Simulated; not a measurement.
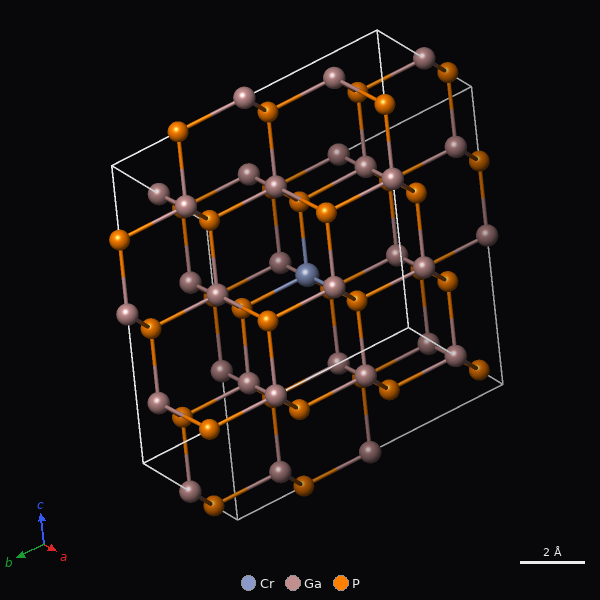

Shown here is a ball-and-stick view of the crystal, taken from a general direction. Atoms at the boundary of the supercell (the box) are drawn once for each face, edge or corner they touch. The host is GaP, in a cell of 32 sites, and the cell is neutral.

Name the defect and give its surroundings.

Answer. Chromium on a gallium site (a substitutional impurity). It is bonded to four P in a tetrahedral arrangement at about 2.3 Å.

Run with DFT PBE, scalar-relativistic, plane waves, PAW and these settings: a 420 eV plane-wave basis, 2×2×2 k-mesh, Gaussian smearing of 0.01 eV, collinear spins.

Is the defect magnetic?

Answer. Yes, a net moment of 3.0 μB per cell in this solution.

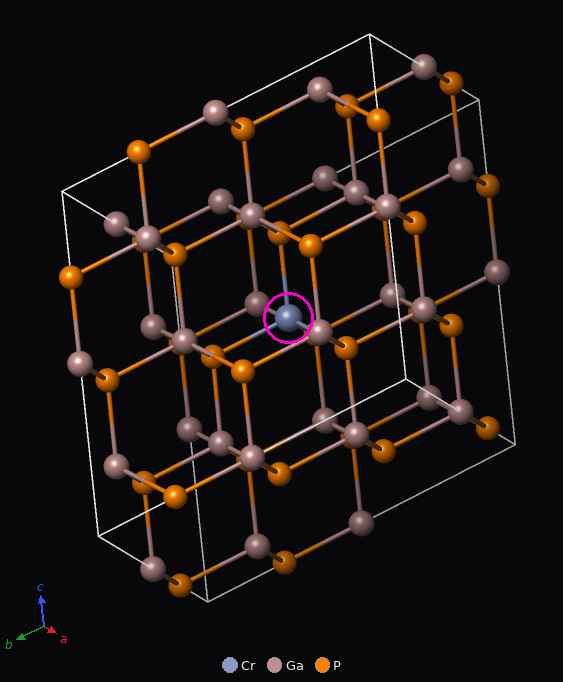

The same cell with a ring at the defect's site.

The atoms were relaxed in the host's cell with the program, DFT PBE, scalar-relativistic, plane waves, PAW.

Run time: a run of the PBE relaxation behind this (32 atoms in its input) took 1.7 min of wall time on 4 threads of Arm Neoverse V1, with a peak memory of 2.4 GiB. The machine was shared, so the time is rough. The program was a development build.
